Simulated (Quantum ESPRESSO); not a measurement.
**Electronic-structure run of SnS2 (part 1 of 2)**

SnS2 (P-3m1, 3 atoms in the cell), computed with Kohn-Sham DFT of a periodic cell, PBE, PseudoDojo 0.4.1 SR PBE standard, no spin polarisation (Quantum ESPRESSO 7.5).

The structure derives from an entry of the Crystallography Open Database.

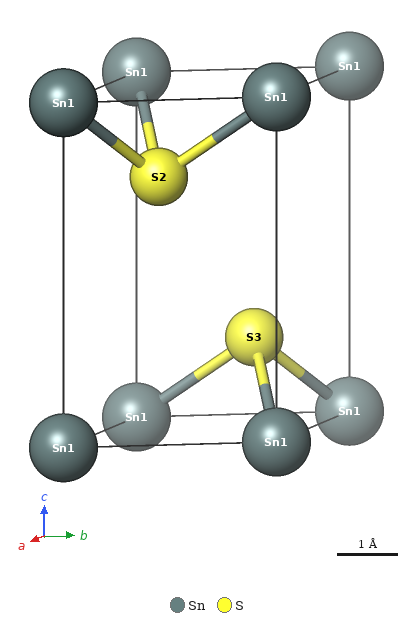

**Figure 1.** The structure (ball-and-stick view of the cell of the calculation, seen slightly off an axis; atoms are numbered from 1 in the order of the input).

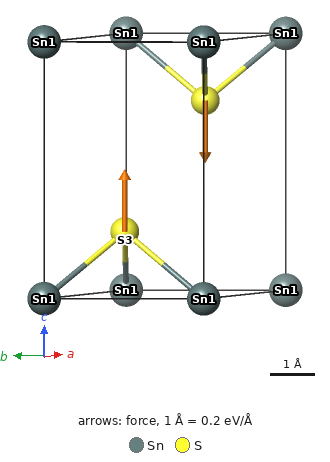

**Figure 2.** Forces on the atoms as orange arrows (ball-and-stick view of the cell of the calculation, seen at an oblique angle; atoms are numbered from 1 in the order of the input). The largest act on S2, S3 (0.29 eV/Å). The geometry is not a stationary point of this energy.

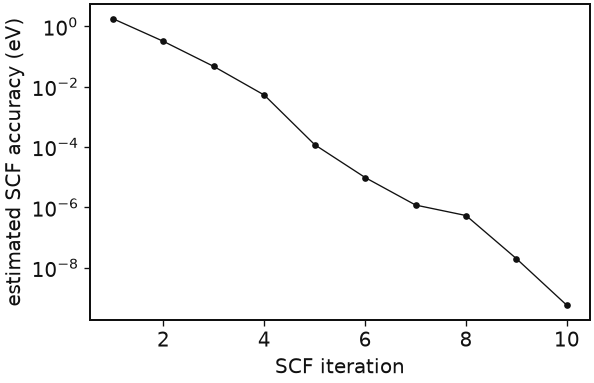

**Figure 3.** Convergence of the self-consistent field: estimated SCF accuracy against the iteration. The field takes 10 iterations in all.

These pictures come from the run below.

The input:
```
&CONTROL
  calculation = 'scf'
  prefix = 'pwscf'
  outdir = './tmp'
  pseudo_dir = './pseudo'
  tprnfor = .true.
  tstress = .true.
  disk_io = 'low'
/
&SYSTEM
  ibrav = 0
  celldm(1) = 8
  nat = 3
  ntyp = 2
  ecutwfc = 72
  nbnd = 20
  occupations = 'smearing'
  smearing = 'fd'
  degauss = 0.00367493
/
&ELECTRONS
  conv_thr = 6d-10
  electron_maxstep = 120
  mixing_beta = 0.5
/
ATOMIC_SPECIES
Sn   118.7100 Sn.upf
S     32.0600 S.upf
CELL_PARAMETERS alat
  0.8595891709391   0.0000000000000   0.0000000000000
 -0.4297945854696   0.7444260588580   0.0000000000000
  0.0000000000000   0.0000000000000   1.3861141124130
ATOMIC_POSITIONS crystal
Sn     0.0000000000    0.0000000000    0.0000000000
S      0.6666666667    0.3333333333    0.7500000000
S      0.3333333333    0.6666666667    0.2500000000
K_POINTS automatic
8 8 5 0 0 0
```

File bands.in:
```
&CONTROL
  calculation = 'bands'
  prefix = 'pwscf'
  outdir = './tmp'
  pseudo_dir = './pseudo'
  disk_io = 'low'
  verbosity = 'high'
/
&SYSTEM
  ibrav = 0
  celldm(1) = 8
  nat = 3
  ntyp = 2
  ecutwfc = 72
  nbnd = 20
  occupations = 'smearing'
  smearing = 'fd'
  degauss = 0.00367493
/
&ELECTRONS
  conv_thr = 1d-08
  electron_maxstep = 120
  mixing_beta = 0.5
  diago_full_acc = .true.
  startingwfc = 'random'
/
ATOMIC_SPECIES
Sn   118.7100 Sn.upf
S     32.0600 S.upf
CELL_PARAMETERS alat
  0.8595891709391   0.0000000000000   0.0000000000000
 -0.4297945854696   0.7444260588580   0.0000000000000
  0.0000000000000   0.0000000000000   1.3861141124130
ATOMIC_POSITIONS crystal
Sn     0.0000000000    0.0000000000    0.0000000000
S      0.6666666667    0.3333333333    0.7500000000
S      0.3333333333    0.6666666667    0.2500000000
K_POINTS crystal
60
 0.0000000000  0.0000000000  0.0000000000 1
 0.0714285714  0.0000000000  0.0000000000 1
 0.1428571429  0.0000000000  0.0000000000 1
 0.2142857143  0.0000000000  0.0000000000 1
 0.2857142857  0.0000000000  0.0000000000 1
 0.3571428571  0.0000000000  0.0000000000 1
 0.4285714286  0.0000000000  0.0000000000 1
 0.5000000000  0.0000000000  0.0000000000 1
 0.4583333333  0.0833333333  0.0000000000 1
 0.4166666667  0.1666666667  0.0000000000 1
 0.3750000000  0.2500000000  0.0000000000 1
 0.3333333333  0.3333333333  0.0000000000 1
 0.2962962963  0.2962962963  0.0000000000 1
 0.2592592593  0.2592592593  0.0000000000 1
 0.2222222222  0.2222222222  0.0000000000 1
 0.1851851852  0.1851851852  0.0000000000 1
 0.1481481481  0.1481481481  0.0000000000 1
 0.1111111111  0.1111111111  0.0000000000 1
 0.0740740741  0.0740740741  0.0000000000 1
 0.0370370370  0.0370370370  0.0000000000 1
 0.0000000000  0.0000000000  0.0000000000 1
 0.0000000000  0.0000000000  0.1250000000 1
 0.0000000000  0.0000000000  0.2500000000 1
 0.0000000000  0.0000000000  0.3750000000 1
 0.0000000000  0.0000000000  0.5000000000 1
 0.0625000000  0.0000000000  0.5000000000 1
 0.1250000000  0.0000000000  0.5000000000 1
 0.1875000000  0.0000000000  0.5000000000 1
 0.2500000000  0.0000000000  0.5000000000 1
 0.3125000000  0.0000000000  0.5000000000 1
 0.3750000000  0.0000000000  0.5000000000 1
 0.4375000000  0.0000000000  0.5000000000 1
 0.5000000000  0.0000000000  0.5000000000 1
 0.4666666667  0.0666666667  0.5000000000 1
 0.4333333333  0.1333333333  0.5000000000 1
 0.4000000000  0.2000000000  0.5000000000 1
 0.3666666667  0.2666666667  0.5000000000 1
 0.3333333333  0.3333333333  0.5000000000 1
 0.3030303030  0.3030303030  0.5000000000 1
 0.2727272727  0.2727272727  0.5000000000 1
 0.2424242424  0.2424242424  0.5000000000 1
 0.2121212121  0.2121212121  0.5000000000 1
 0.1818181818  0.1818181818  0.5000000000 1
 0.1515151515  0.1515151515  0.5000000000 1
 0.1212121212  0.1212121212  0.5000000000 1
 0.0909090909  0.0909090909  0.5000000000 1
 0.0606060606  0.0606060606  0.5000000000 1
 0.0303030303  0.0303030303  0.5000000000 1
 0.0000000000  0.0000000000  0.5000000000 1
 0.5000000000  0.0000000000  0.5000000000 1
 0.5000000000  0.0000000000  0.4000000000 1
 0.5000000000  0.0000000000  0.3000000000 1
 0.5000000000  0.0000000000  0.2000000000 1
 0.5000000000  0.0000000000  0.1000000000 1
 0.5000000000  0.0000000000  0.0000000000 1
 0.3333333333  0.3333333333  0.0000000000 1
 0.3333333333  0.3333333333  0.1250000000 1
 0.3333333333  0.3333333333  0.2500000000 1
 0.3333333333  0.3333333333  0.3750000000 1
 0.3333333333  0.3333333333  0.5000000000 1
```

Run as:
```bash
OMP_NUM_THREADS=1 pw.x -in pw.in > pw.out
OMP_NUM_THREADS=1 pw.x -in bands.in > bands.out
```

Output:
```
This program is part of the open-source Quantum ESPRESSO suite
     for quantum simulation of materials; please cite
         "P. Giannozzi et al., J. Phys.:Condens. Matter 21 395502 (2009);
         "P. Giannozzi et al., J. Phys.:Condens. Matter 29 465901 (2017);
         "P. Giannozzi et al., J. Chem. Phys. 152 154105 (2020);
          URL
     in publications or presentations arising from this work. More details at

     Message from routine setup:
     using ibrav=0 with symmetry is DISCOURAGED, use correct ibrav instead

     G-vector sticks info
     --------------------
     sticks:   dense  smooth     PW     G-vecs:    dense   smooth      PW
     Sum         931     931    265                37493    37493    5769

     Using Slab Decomposition

     bravais-lattice index     =            0
     lattice parameter (alat)  =       8.0000  a.u.
     unit-cell volume          =     454.1313 (a.u.)^3
     number of atoms/cell      =            3
     number of atomic types    =            2
     number of electrons       =        26.00
     number of Kohn-Sham states=           20
     kinetic-energy cutoff     =      72.0000  Ry
     charge density cutoff     =     288.0000  Ry
     scf convergence threshold =      6.0E-10
     mixing beta               =       0.5000
     number of iterations used =            8  plain     mixing
     Exchange-correlation= PBE
                           (   1   4   3   4   0   0   0)

     celldm(1)=   8.000000  celldm(2)=   0.000000  celldm(3)=   0.000000
     celldm(4)=   0.000000  celldm(5)=   0.000000  celldm(6)=   0.000000

     crystal axes: (cart. coord. in units of alat)
               a(1) = (   0.859589   0.000000   0.000000 )
               a(2) = (  -0.429795   0.744426   0.000000 )
               a(3) = (   0.000000   0.000000   1.386114 )

     reciprocal axes: (cart. coord. in units 2 pi/alat)
               b(1) = (  1.163346  0.671658 -0.000000 )
               b(2) = (  0.000000  1.343317  0.000000 )
               b(3) = (  0.000000 -0.000000  0.721441 )

     PseudoPot. # 1 for Sn read from file:
     Sn.upf
     Pseudo is Norm-conserving + core correction, Zval = 14.0
     Generated using ONCVPSP code by D. R. Hamann
     Using radial grid of 1628 points,  6 beta functions with:
                l(1) =   0
                l(2) =   0
                l(3) =   1
                l(4) =   1
                l(5) =   2
                l(6) =   2

     PseudoPot. # 2 for S  read from file:
     S.upf
     Pseudo is Norm-conserving + core correction, Zval =  6.0
     Generated using ONCVPSP code by D. R. Hamann
     Using radial grid of 1146 points,  6 beta functions with:
                l(1) =   0
                l(2) =   0
                l(3) =   1
                l(4) =   1
                l(5) =   2
                l(6) =   2

     atomic species   valence    mass     pseudopotential
     Sn               14.00   118.71000     Sn( 1.00)
     S                 6.00    32.06000     S ( 1.00)

     12 Sym. Ops., with inversion, found

   Cartesian axes

     site n.     atom                  positions (alat units)
         1        Sn     tau(   1) = (   0.0000000   0.0000000   0.0000000  )
         2        S      tau(   2) = (   0.4297946   0.2481420   1.0395856  )
         3        S      tau(   3) = (  -0.0000000   0.4962840   0.3465285  )

     number of k points=    40  Fermi-Dirac smearing, width (Ry)=  0.0037
                       cart. coord. in units 2pi/alat
        k(    1) = (   0.0000000   0.0000000   0.0000000), wk =   0.0062500
        k(    2) = (   0.0000000   0.0000000   0.1442883), wk =   0.0125000
        k(    3) = (   0.0000000   0.0000000   0.2885765), wk =   0.0125000
        k(    4) = (   0.0000000   0.1679146   0.0000000), wk =   0.0375000
        k(    5) = (   0.0000000   0.1679146   0.1442883), wk =   0.0375000
        k(    6) = (   0.0000000   0.1679146   0.2885765), wk =   0.0375000
        k(    7) = (   0.0000000   0.3358292   0.0000000), wk =   0.0375000
        k(    8) = (   0.0000000   0.3358292   0.1442883), wk =   0.0375000
        k(    9) = (   0.0000000   0.3358292   0.2885765), wk =   0.0375000
        k(   10) = (   0.0000000   0.5037438   0.0000000), wk =   0.0375000
        k(   11) = (   0.0000000   0.5037438   0.1442883), wk =   0.0375000
        k(   12) = (   0.0000000   0.5037438   0.2885765), wk =   0.0375000
        k(   13) = (   0.0000000  -0.6716584   0.0000000), wk =   0.0187500
        k(   14) = (   0.0000000  -0.6716584   0.1442883), wk =   0.0375000
        k(   15) = (   0.0000000  -0.6716584   0.2885765), wk =   0.0375000
        k(   16) = (   0.1454183   0.2518719   0.0000000), wk =   0.0375000
        k(   17) = (   0.1454183   0.2518719   0.1442883), wk =   0.0750000
        k(   18) = (   0.1454183   0.2518719   0.2885765), wk =   0.0750000
        k(   19) = (   0.1454183   0.4197865   0.0000000), wk =   0.0750000
        k(   20) = (   0.1454183   0.4197865   0.1442883), wk =   0.0750000
        k(   21) = (   0.1454183   0.4197865   0.2885765), wk =   0.0750000
        k(   22) = (   0.1454183   0.5877011   0.0000000), wk =   0.0750000
        k(   23) = (   0.1454183   0.5877011   0.1442883), wk =   0.0750000
        k(   24) = (   0.1454183   0.5877011   0.2885765), wk =   0.0750000
        k(   25) = (   0.2908366   0.5037438   0.0000000), wk =   0.0375000
        k(   26) = (   0.2908366   0.5037438   0.1442883), wk =   0.0750000
        k(   27) = (   0.2908366   0.5037438   0.2885765), wk =   0.0750000
        k(   28) = (   0.2908366   0.6716584   0.0000000), wk =   0.0375000
        k(   29) = (   0.2908366   0.6716584   0.1442883), wk =   0.0750000
        k(   30) = (   0.2908366   0.6716584   0.2885765), wk =   0.0750000
        k(   31) = (   0.0000000   0.1679146  -0.1442883), wk =   0.0375000
        k(   32) = (   0.0000000   0.1679146  -0.2885765), wk =   0.0375000
        k(   33) = (   0.0000000   0.3358292  -0.1442883), wk =   0.0375000
        k(   34) = (   0.0000000   0.3358292  -0.2885765), wk =   0.0375000
        k(   35) = (   0.0000000   0.5037438  -0.1442883), wk =   0.0375000
        k(   36) = (   0.0000000   0.5037438  -0.2885765), wk =   0.0375000
        k(   37) = (  -0.1454183   0.4197865  -0.1442883), wk =   0.0750000
        k(   38) = (  -0.1454183   0.4197865  -0.2885765), wk =   0.0750000
        k(   39) = (  -0.1454183   0.5877011  -0.1442883), wk =   0.0750000
        k(   40) = (  -0.1454183   0.5877011  -0.2885765), wk =   0.0750000

     Dense  grid:    37493 G-vectors     FFT dimensions: (  40,  40,  60)

     Initial potential from superposition of free atoms

     starting charge      25.9984, renormalised to      26.0000
     Starting wfcs are   17 randomized atomic wfcs +    3 random wfcs

     Self-consistent Calculation

     iteration #  1     ecut=    72.00 Ry     beta= 0.50
     Davidson diagonalization with overlap
     ethr =  1.00E-02,  avg # of iterations =  5.3

     Threshold (ethr) on eigenvalues was too large:
     Diagonalizing with lowered threshold

     Davidson diagonalization with overlap
     ethr =  5.01E-04,  avg # of iterations =  2.3

     total energy              =    -201.80669102 Ry
     estimated scf accuracy    <       0.12932129 Ry

     iteration #  2     ecut=    72.00 Ry     beta= 0.50
     Davidson diagonalization with overlap
     ethr =  4.97E-04,  avg # of iterations =  2.0

     total energy              =    -201.83175845 Ry
     estimated scf accuracy    <       0.02378958 Ry

     iteration #  3     ecut=    72.00 Ry     beta= 0.50
     Davidson diagonalization with overlap
     ethr =  9.15E-05,  avg # of iterations =  4.6

     total energy              =    -201.83708595 Ry
     estimated scf accuracy    <       0.00343139 Ry

     iteration #  4     ecut=    72.00 Ry     beta= 0.50
     Davidson diagonalization with overlap
     ethr =  1.32E-05,  avg # of iterations =  4.9

     total energy              =    -201.83750443 Ry
     estimated scf accuracy    <       0.00038664 Ry

     iteration #  5     ecut=    72.00 Ry     beta= 0.50
     Davidson diagonalization with overlap
     ethr =  1.49E-06,  avg # of iterations =  4.2

     total energy              =    -201.83752254 Ry
     estimated scf accuracy    <       0.00000898 Ry

     iteration #  6     ecut=    72.00 Ry     beta= 0.50
     Davidson diagonalization with overlap
     ethr =  3.46E-08,  avg # of iterations =  2.8

     total energy              =    -201.83752639 Ry
     estimated scf accuracy    <       0.00000072 Ry

     iteration #  7     ecut=    72.00 Ry     beta= 0.50
     Davidson diagonalization with overlap
     ethr =  2.78E-09,  avg # of iterations =  2.4

     total energy              =    -201.83752654 Ry
     estimated scf accuracy    <       0.00000009 Ry

     iteration #  8     ecut=    72.00 Ry     beta= 0.50
     Davidson diagonalization with overlap
     ethr =  3.36E-10,  avg # of iterations =  2.8
```

A run of the PBE band structure behind this (3 atoms in its input) took 2.1 min on one thread of Arm Neoverse V2. The host was shared with other jobs.
